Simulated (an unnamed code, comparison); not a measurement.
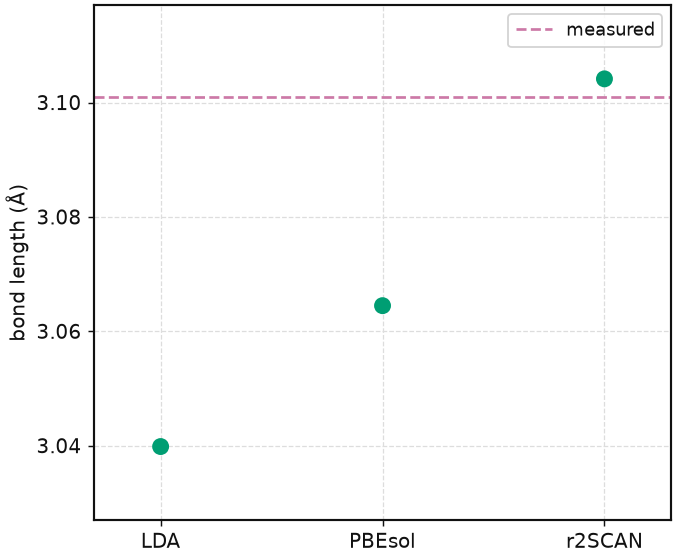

Caption: Distance La–Br by several levels of theory beside the measured value for LaBr₃, space group P6_3/m (No. 176).

The measurement: X-ray diffraction (earlier work); solid-state structure quoted for comparison.

Settings: LDA: 420 eV, k mesh 6×6×6, own relaxed cell; PBEsol: 420 eV, k mesh 6×6×6, own relaxed cell; r2SCAN: 500 eV, k mesh 6×6×6, own relaxed cell.

The measured value is 3.101 Å. Nearest: r2SCAN. From nearest to farthest: r2SCAN 3.104 (+0.1 %); PBEsol 3.064 (−1.2 %); LDA 3.040 (−2.0 %) (values in Å). The measurement lies within the span of the levels.

Computed with the unnamed code: density functional and related methods for the ideal system with static nuclei, beside a published experiment.

Caveats: measured value quoted from an earlier experiment; about the measurement: literature crystal structure quoted for comparison; lower end of a range, no uncertainty or temperature given; about the measurement and the calculation: same quantity: the shorter of the two La–Br distances in nine-coordinate LaBr3, static cell against a measurement of unstated temperature.

Notes kept with the whole set of runs made for this paper; some concern runs or levels that aren't shown here:
- Cells, moduli and phonons were computed without spin-orbit coupling.
- Plain PBE (with or without D3, U or spin-orbit coupling) is not among the levels shown.

Wall time of the runs with 8 atoms in the input, where recorded: LDA single point, 3.2 s; r2SCAN single point, 4.2 s; PBEsol single point, 4.9 s; PBEsol cell relaxation, 69 s; r2SCAN cell relaxation, 70 s; LDA cell relaxation, 81 s. They ran on 4 threads of various Arm Neoverse and Intel Xeon processors. Each time covers all that its run computed. The hosts were shared, and the unnamed code was a development build.
